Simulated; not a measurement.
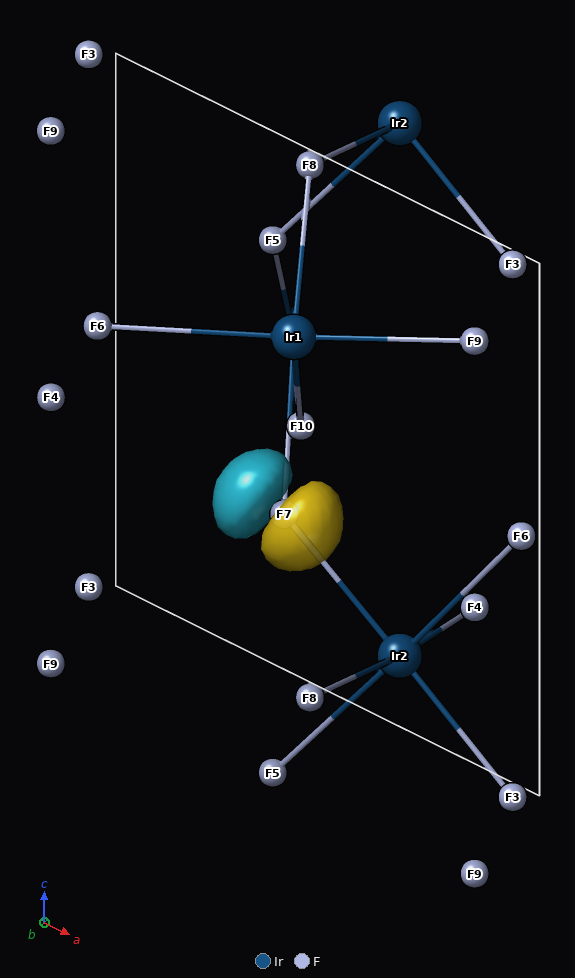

IrF$_{4}$: one atom of the 10-atom cell (and its periodic copies) was moved a little. Density after less density before, yellow at +1 and cyan at −1 e/Å³, seen along the b axis; cell a = 5.41 Å, b = 5.41 Å, c = 5.63 Å, α = 105.24°, β = 105.24°, γ = 116.94°. The lobes lie largely inside the PAW sphere, where the density is a smoothed one.

Space group Fdd2; spin-polarised. It comes out metallic at this level (no Hubbard term), which in such compounds can be an artefact. Net moment 2.0 μB in the 10-atom cell of the calculation; other magnetic orders weren't tried. The cell comes from a database of computed structures, not from a measurement. Not relaxed before the move (largest force component 0.4 eV/Å).

The calculation used an electronic-structure code, DFT PBEsol, scalar-relativistic, plane waves, PAW.

Which atom moved, and which way?

F7 moved towards the yellow lobe, down and to the right in the picture. In the run the shift was 0.15 Å roughly along [1 0 0] in the axes of the cell drawn.

What restoring force does the calculation give for this move?

The force on it changes by 2.78 eV/Å along the move, against it: a stiffness of about 19 eV/Å² for this sublattice shift.

Of two timed runs behind this (inputs of 10 atoms), the shorter needed 2.9 min of wall time and the longer 7.4 min, on 2 threads of Arm Neoverse N1. Launch command: `dft run input.yaml --threads 2 --pin off --max-ram 4096MiB --backend cpu --events-out ev --progress --plain --runs-dir out`. The hosts were shared, and the program was a development build.
